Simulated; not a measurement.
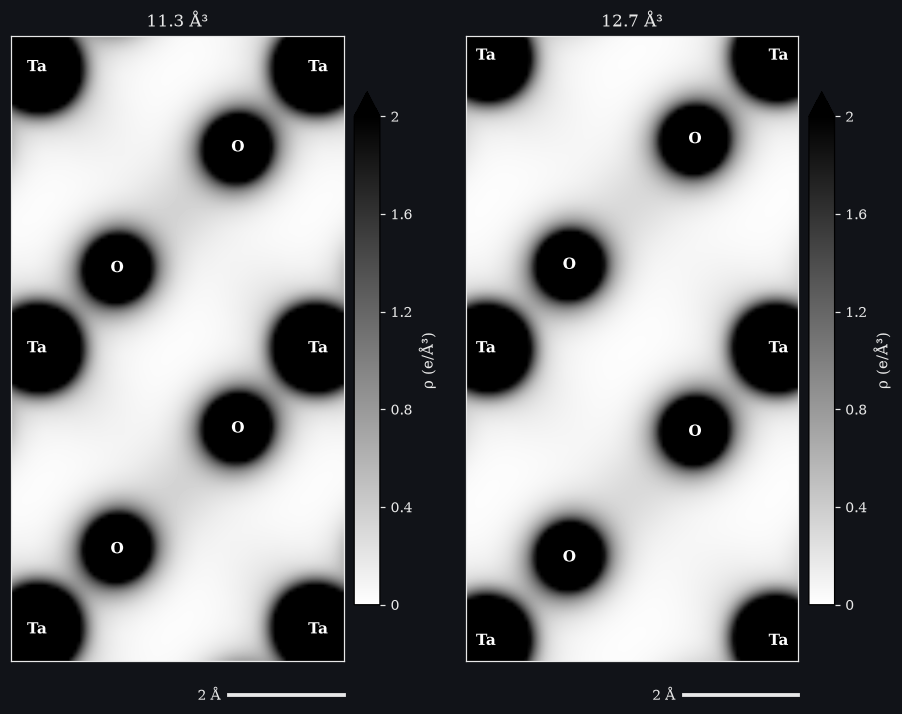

TaO$_{2}$. The valence charge density (pseudo) of cells scaled evenly to different volumes (given per atom above each panel), on the (001) plane of each (indices in the axes of the cell below), at one length scale and on one colour scale.

A structure from a database of computed crystals, not necessarily the ambient phase.

These are results of Kohn-Sham DFT of a periodic cell, PBEsol, built-in PAW, not measurements.

In a PAW calculation such maps are meaningful between the atoms, not at the nuclei.

The largest cell:

```
CELL_PARAMETERS angstrom
5.10535 0.00000 0.00000
0.00000 5.10535 0.00000
0.00000 0.00000 2.93251
ATOMIC_POSITIONS crystal
Ta 0.50000 0.50000 0.00000
Ta 0.00000 0.00000 0.50000
O 0.78528 0.78528 0.00000
O 0.21472 0.21472 0.00000
O 0.28528 0.71472 0.50000
O 0.71472 0.28528 0.50000
```

| volume (Å³/atom) | Ta–O contact in the plane (Å) | ρ at its midpoint (e/Å³) | pressure (GPa) | 
| --- | --- | --- | --- |
| 11.30 | 1.979 | 0.894 | 8.6 | 
| 12.26 | 2.033 | ? | ? | 
| 12.74 | 2.060 | 0.738 | −20.6 | 

What values belong in the row with question marks?

Answer. Over the known rows ln ρ falls by 2.37 per Å of Ta–O distance (the line through the two), which gives 0.787 e/Å³ at 2.033 Å; the calculation gives 0.786 e/Å³. For the pressure, a straight line in volume between the neighbouring rows gives −10.9 GPa; the calculation gives −13.0, lower because pressure rises ever faster on compression.

Cost: 3 timed runs behind this (PBEsol single point; inputs of 6 atoms) needed 8.4 to 9 s of wall time each, on one thread of Intel Xeon at 2.3 GHz. Launch command: `dft run input.yaml --threads 1 --pin off --max-ram 3584MiB --backend cpu --events-out ev --progress --plain --runs-dir out`. The hosts were shared with other jobs. The program was a development build.
